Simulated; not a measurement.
Ta2H: several calculations on one system

**1. Relaxation**

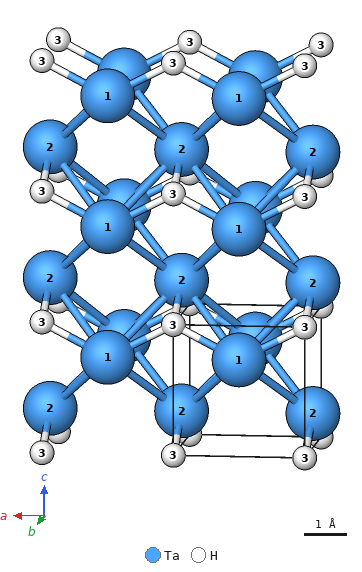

This is the input geometry for a relaxation of a crystal of Ta2H (set up in P-4m2). A ball-and-stick model of the cell of the calculation, repeated 2 × 1 × 3 with one cell outlined, seen from a free direction.

Case: relaxed at 40 GPa.

Level of theory: DFT PBEsol, scalar-relativistic, plane waves, PAW.

The input:
```yaml
crystal:
  lattice:
    - [3.2028986082, 0.0, 0.0]
    - [0.0, 3.2028986082, 0.0]
    - [0.0, 0.0, 3.2037664728]
  atoms:
    - { symbol: Ta, position: [0.5, 0.0, 0.739971518] }
    - { symbol: Ta, position: [0.0, 0.5, 0.260028482] }
    - { symbol: H, position: [0.0, 0.0, 0.0] }
basis:
  ecutwfc: 420
kpoints:
  mp_grid: { grid: [14, 14, 14] }
hamiltonian:
  xc: pbesol
scf:
  occupations: { method: gaussian, width: 0.1 }
output:
  forces: true
  stress: true
  eigenvalues: true
relax:
  adjacent_minimum: "off"
  f_tol: 0.008
  max_steps: 50
  cell: { stress_tol: 0.08, p_target: 40.0 }
```

Q: Where does the relaxation end?

A: No atom moves by more than 0.005 Å relative to the cell. Cell: a = b 3.203 → 3.217 Å (+0.4 %), c 3.204 → 3.185 Å (−0.6 %). Volume +0.3 %. Near-neighbour distances that change, for instance: Ta1–Ta1 3.204 → 3.185 Å, Ta1–Ta1 (another image) 3.203 → 3.217 Å, Ta1–H3 1.805 → 1.809 Å. The space group stays P-4m2 (No. 115). After 2 accepted moves (4 points after the start) the energy has fallen by 8.3 meV per atom. With the target pressure of 40 GPa, the enthalpy E + pV changes by −0.6 meV per atom. The largest force component goes from 0.051 to 0.00032 eV/Å. Pressure: 41.21 GPa at the start and 39.97 GPa at the end. The line search rejected the trial step at point 1 of the run, counted from 0. The SCF was repeated once at an unchanged geometry on a basis and grid sized afresh for the cell, which shifted the energy by less than 0.05 meV per atom at most. The run took roughly 50 core-seconds on a shared host.

History of the run:

| step | E − E(0), meV/atom | largest force component, eV/Å | pressure, GPa | volume, Å³/atom | note |
| --- | --- | --- | --- | --- | --- |
| 0 | 0.00 | 0.0513 | 41.21 | 10.955 |  |
| 1 | -20.22 | 0.1013 | 37.97 | 11.039 | rejected |
| 2 | -7.67 | 0.0083 | 40.04 | 10.984 |  |
| 3 | -8.25 | 0.0003 | 39.97 | 10.986 |  |
| 4 | -8.28 | 0.0003 | 39.97 | 10.986 | same geometry, new basis |

**2. Relaxation**

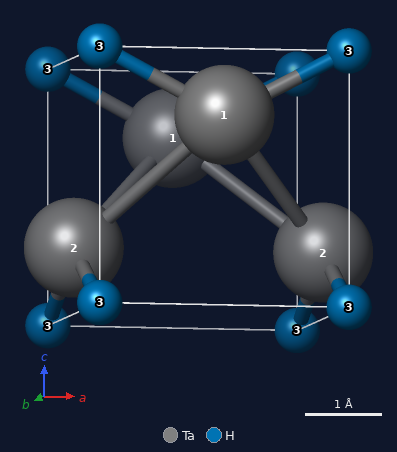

Starting structure of solid Ta2H (set up in P-4m2). The picture is a ball-and-stick view of the cell of the calculation, seen from a free direction.

These are results of DFT PBEsol, scalar-relativistic, plane waves, PAW, not measurements.

The input:
```yaml
crystal:
  lattice:
    - [3.3724355169, 0.0, 0.0]
    - [0.0, 3.3724355169, 0.0]
    - [0.0, 0.0, 3.41011164]
  atoms:
    - { symbol: Ta, position: [0.5, 0.0, 0.74132262] }
    - { symbol: Ta, position: [0.0, 0.5, 0.25867738] }
    - { symbol: H, position: [0.0, 0.0, 0.0] }
basis:
  ecutwfc: 420
kpoints:
  mp_grid: { grid: [12, 12, 12] }
hamiltonian:
  xc: pbesol
scf:
  occupations: { method: gaussian, width: 0.1 }
output:
  forces: true
  stress: true
  eigenvalues: true
relax:
  adjacent_minimum: "off"
  f_tol: 0.005
  max_steps: 80
  cell: { stress_tol: 0.05 }
```

Question: What does the optimiser find from here?

Answer: The largest moves relative to the cell, 0.005 Å, are those of Ta1 and Ta2. Ta1 goes along −c. H stays in place. The volume changes by −2.0 %, with a = b 3.372 → 3.347 Å (−0.8 %), c 3.410 → 3.393 Å (−0.5 %). Some distances before and after: Ta1–Ta1 3.372 → 3.347 Å, Ta1–Ta2 2.898 → 2.873 Å, Ta1–Ta1 (another image) 3.410 → 3.393 Å, Ta1–Ta2 (another image) 2.966 → 2.952 Å. The space group stays P-4m2 (No. 115). After 3 accepted moves (5 points after the start) the energy has fallen by 10.9 meV per cell of the calculation. Largest force component: 0.079 eV/Å at the start, 0.00087 eV/Å at the end. The pressure goes from −4.23 to 0.00 GPa. The line search rejected the trial step at point 1 of the run, counted from 0. The SCF was repeated once at an unchanged geometry on a basis and grid sized afresh for the cell, which shifted the energy by 0.5 meV per cell of the calculation at most.

Step by step:

| step | E − E(0), meV/atom | largest force component, eV/Å | pressure, GPa | volume, Å³/atom | note |
| --- | --- | --- | --- | --- | --- |
| 0 | 0.00 | 0.0793 | -4.23 | 12.928 |  |
| 1 | 38.01 | 0.7568 | 15.40 | 11.891 | rejected |
| 2 | -3.75 | 0.0021 | -0.46 | 12.697 |  |
| 3 | -3.81 | 0.0072 | 0.02 | 12.667 |  |
| 4 | -3.81 | 0.0009 | 0.02 | 12.668 |  |
| 5 | -3.65 | 0.0009 | 0.00 | 12.668 | same geometry, new basis |

**3. A change**

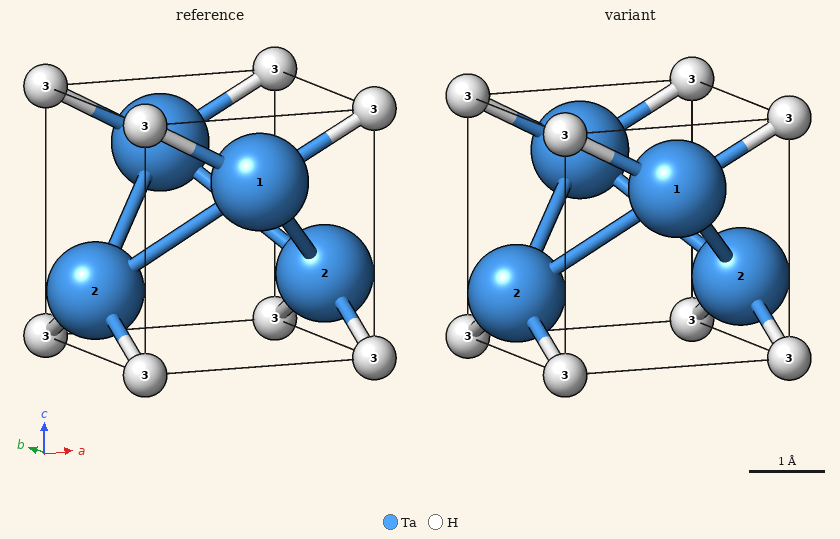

Left: a crystal of Ta2H (set up in P-4m2). Right: the same structure after one change, at the same scale. A ball-and-stick model of the cell of the calculation, seen slightly off an axis.

These are results of an electronic-structure code, DFT PBEsol, scalar-relativistic, plane waves, PAW, not measurements. Set-up: plane-wave cutoff 420 eV; k-point mesh 12 × 12 × 12; occupations gaussian; smearing width 0.1 eV; no spin polarisation.

The crystal is put under a hydrostatic pressure of 20 GPa. Cell and atoms are relaxed at that pressure.

Q: And its effect?

A: It costs 57.3 meV per atom. The pressure goes from 0.0 to 20.0 GPa. The drawn cell changes as follows: a = b 3.347 → 3.273 Å (−2.2 %), c 3.393 → 3.274 Å (−3.5 %); the volume changes by −7.7 %. No atom moves by more than 0.005 Å relative to the cell. Near-neighbour distances before and after: Ta–Ta 2.952 → 2.873 Å, Ta–Ta 2.873 → 2.797 Å, H–Ta 1.892 → 1.845 Å. The space group stays P-4m2 (No. 115).
